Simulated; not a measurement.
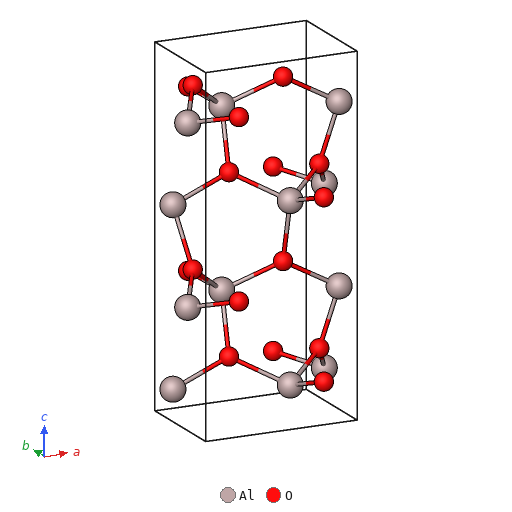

System: Al₂O₃, space group Cmc2_1 (No. 36). The picture shows the cell.

Structure:
```xyz
20
Lattice="0.0000 5.4679 0.0000 -4.8172 2.7339 0.0000 0.0000 0.0000 9.7786" Properties=species:S:1:pos:R:3 pbc="T T T"
Al   -1.6155    4.5862    0.8422
Al   -1.6155    4.5862    5.7315
Al   -3.2016    1.8522    0.8422
Al   -3.2016    1.8522    5.7315
Al   -1.6155    6.3496    8.1762
Al   -1.6155    6.3496    3.2869
Al   -3.2016    3.6156    8.1762
Al   -3.2016    3.6156    3.2869
O     0.0000    1.1992    8.4757
O     0.0000    1.1992    3.5864
O    -2.1297    4.8137    8.9369
O    -2.1297    4.8137    4.0476
O    -2.6875    2.0798    8.9369
O    -2.6875    2.0798    4.0476
O    -2.1297    6.1220    6.4922
O    -2.1297    6.1220    1.6029
O    -2.6875    3.3881    6.4922
O    -2.6875    3.3881    1.6029
O     0.0000    4.2686    1.1417
O     0.0000    4.2686    6.0310
```

Computed with an electronic-structure code: rigid slide of a crystal across a plane by tilting cell vector c, one fault a cell, unrelaxed, by plane-wave density functional theory with PAW datasets, free energies less that of the undisturbed cell; scalar-relativistic. Level: LDA, no spin polarisation.

- wave cutoff: 420 eV
- k mesh: 5×5×3
- occupations: Gaussian
- smearing width: 0.05 eV
- k shift: (0, 0, 0) (mesh steps)
- start: relaxed
- height of the cut: 0 (fraction of cell vector c)
- slip vector: (1, 0) (multiples of cell vectors a and b)

Predict the fault energy, shear traction and gap on the k mesh against slip. The slip takes the values 0.0, 0.1, 0.2, 0.3, 0.4, 0.5, 0.6, 0.7, 0.8, 0.9.

The highest fault energy among the points, a lower bound to the barrier to rigid slip along this vector, is 2330 mJ/m² at slip 0.3; a local minimum of 1000 mJ/m² at slip 0.6 lies on this line, which needn't make it a metastable fault. The shear traction goes from 0.00 GPa at slip 0.0 to −14.01 GPa at 0.9, not monotonically, with a high of 22.00 GPa at 0.2. The gap on the k mesh stays open and runs from 4.279 eV at slip 0.0 to 4.087 eV at 0.9, with its least value, 3.522 eV, at 0.4. The spacing at cut is 1.68 Å.

| slip (fraction of the slip vector) | fault energy (mJ/m²) | shear traction (GPa) | gap on the k mesh (eV) |
| --- | --- | --- | --- |
| 0.0 | 0.0 | 0.00 | 4.279 |
| 0.1 | 398.0 | 14.36 | 4.164 |
| 0.2 | 1472.0 | 22.00 | 3.851 |
| 0.3 | 2328.3 | 5.75 | 3.538 |
| 0.4 | 2049.7 | −13.43 | 3.522 |
| 0.5 | 1268.3 | −11.60 | 3.666 |
| 0.6 | 1001.7 | 2.01 | 3.766 |
| 0.7 | 1286.3 | 4.89 | 3.748 |
| 0.8 | 1180.1 | −9.97 | 3.785 |
| 0.9 | 413.5 | −14.01 | 4.087 |

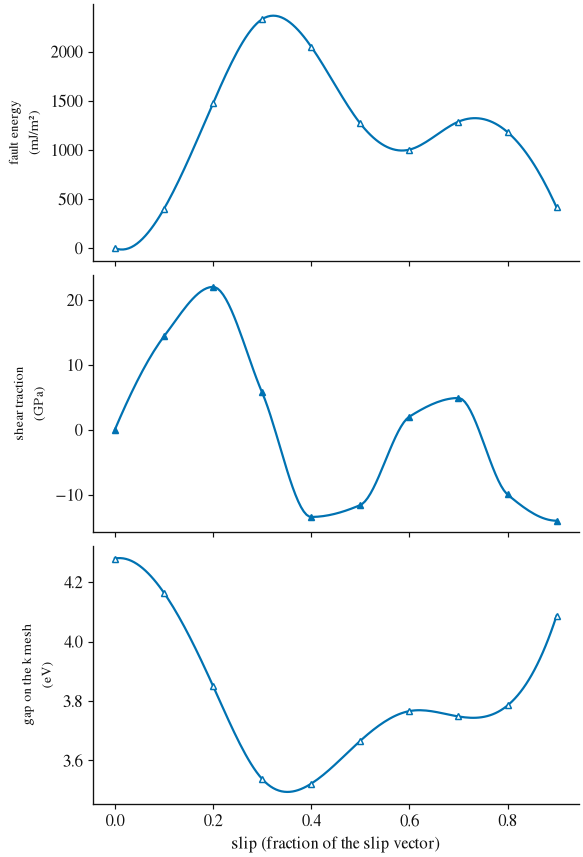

Keep in mind: odd k mesh can miss points on the zone edge.

Timing: 10 of the runs behind this (LDA single point; inputs of 20 atoms) took 26 to 31 s of wall time each (median 29 s), on 2 threads of Intel Xeon at 2.5 GHz (Skylake/Cascade Lake). Launch command: `dft run input.yaml --threads 2 --pin off --max-ram 5120MiB --backend cpu --events-out ev --progress --plain --runs-dir out`. The hosts were shared, and the program was a development build.
